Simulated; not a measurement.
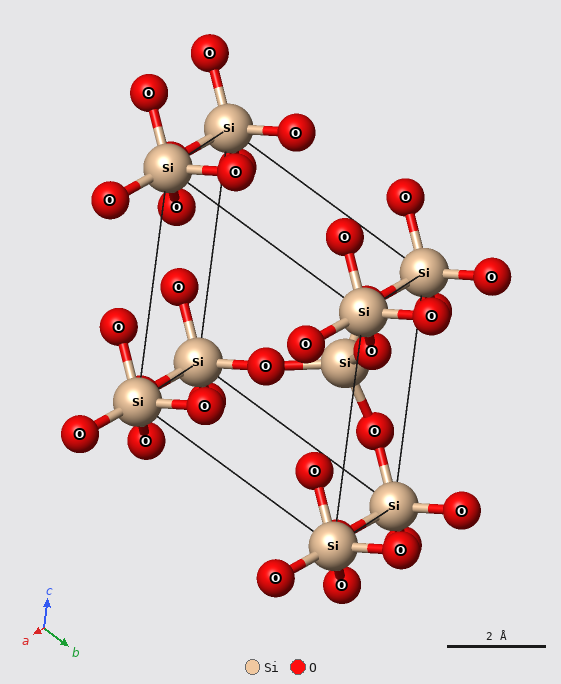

Ball-and-stick representation of a periodic structure, projected slightly off an axis. Atoms at the boundary of the cell (the run's own, in a reduced setting) (the box) are drawn once for each face, edge or corner they touch. A few atoms beyond the faces are included.

```yaml
crystal:
  lattice:
    - [5.02674, 0.00000, 0.00000]
    - [0.00000, 5.02674, 0.00000]
    - [-2.51337, -2.51337, 3.68939]
  atoms:
    - { symbol: Si, position: [0.00000, 0.00000, 0.00000] }
    - { symbol: Si, position: [0.25000, 0.75000, 0.50000] }
    - { symbol: O, position: [0.62500, 0.96701, 0.75000] }
    - { symbol: O, position: [0.21701, 0.37500, 0.25000] }
    - { symbol: O, position: [0.12500, 0.78299, 0.75000] }
    - { symbol: O, position: [0.03299, 0.87500, 0.25000] }
```

Results below were computed with an electronic-structure code, DFT PBE, scalar-relativistic, plane waves, PAW; the settings were E_cut = 420 eV, k-points about 0.29 Å⁻¹ apart, Gaussian smearing of 0.02 eV, no spin polarisation.

### What are the atomic charges by Bader's partition?

Si +3.30 e; O -1.65 e.

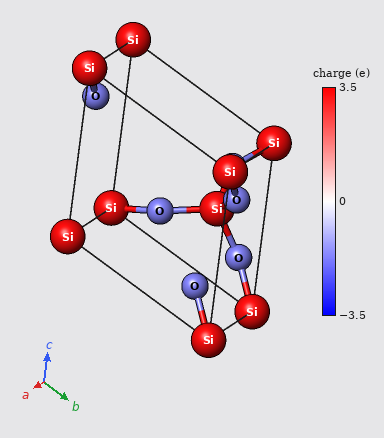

The atoms coloured by those charges.

The starting point was a structure as deposited in the Crystallography Open Database. Earlier steps of the study may have refined or changed the cell and positions. It was run through an electronic-structure code as a DFT input.

Cost: a run of the PBE single point behind this (6 atoms in its input) took 2 min (wall time) on one thread of Arm Neoverse V1, with a peak memory of 0.44 GiB. Launch command: `dft run input.yaml --threads 1 --pin off --max-ram 2560MiB --backend cpu --events-out ev --progress --plain --runs-dir out`. The host was shared, and the program was a development build.
